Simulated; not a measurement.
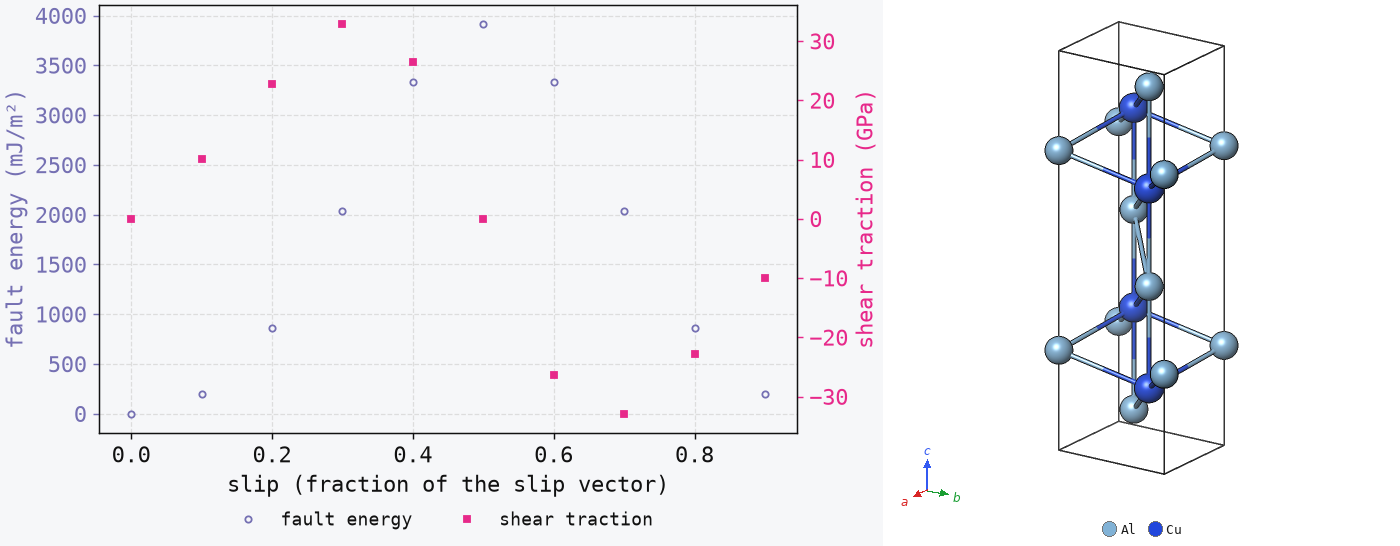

Plotted: fault energy and shear traction against slip for Al₃Cu₂, space group P-3m1 (No. 164). The cell is drawn beside the plot.

The given structure:
```yaml
crystal:
  lattice:
    - [-2.04929, -3.54948, 0.00000]
    - [2.04929, -3.54948, 0.00000]
    - [0.00000, 0.00000, 9.96420]
  atoms:
    - { symbol: Al, position: [0.00000, 0.00000, 0.75000] }
    - { symbol: Al, position: [0.00000, 0.00000, 0.25000] }
    - { symbol: Al, position: [0.66667, 0.66667, 0.92575] }
    - { symbol: Al, position: [0.66667, 0.66667, 0.42575] }
    - { symbol: Al, position: [0.33333, 0.33333, 0.07425] }
    - { symbol: Al, position: [0.33333, 0.33333, 0.57425] }
    - { symbol: Cu, position: [0.66667, 0.66667, 0.17114] }
    - { symbol: Cu, position: [0.66667, 0.66667, 0.67114] }
    - { symbol: Cu, position: [0.33333, 0.33333, 0.82886] }
    - { symbol: Cu, position: [0.33333, 0.33333, 0.32886] }
```

How it was computed, with an electronic-structure code: rigid slide of a crystal across a plane by tilting cell vector c, one fault a cell, unrelaxed, by plane-wave density functional theory with PAW datasets, free energies less that of the undisturbed cell; scalar-relativistic. Level: PBEsol, no spin polarisation.

wave cutoff 420 eV; k mesh 13×13×5; occupations Gaussian; smearing width 0.15 eV; k shift (0, 0, 0) (mesh steps); start relaxed; height of the cut 0 (fraction of cell vector c); slip vector (1, 0) (multiples of cell vectors a and b).

The points at slip 0.6, 0.7, 0.8 and 0.9 follow from computed ones by symmetry.

> How high is the barrier to slip, and is there a metastable fault?

The highest fault energy among the points, a lower bound to the barrier to rigid slip along this vector, is 3920 mJ/m² at slip 0.5; no local minimum, hence no metastable fault, shows among the points.

> Read off the course of the shear traction.

It goes from 0.00 GPa at slip 0.0 to −10.03 GPa at 0.9, not monotonically, with a high of 32.89 GPa at 0.3 and a low of −32.89 GPa at 0.7.

Timing: 6 of the runs behind this (PBEsol single point; inputs of 10 atoms) took 14 to 66 s of wall time each (median 54 s), on 2 threads of Intel Xeon 6975P-C (Granite Rapids). Launch command: `dft run input.yaml --threads 2 --pin off --max-ram 5120MiB --backend cpu --events-out ev --progress --plain --runs-dir out`. The hosts were shared, so the times are rough. The program was a development build.
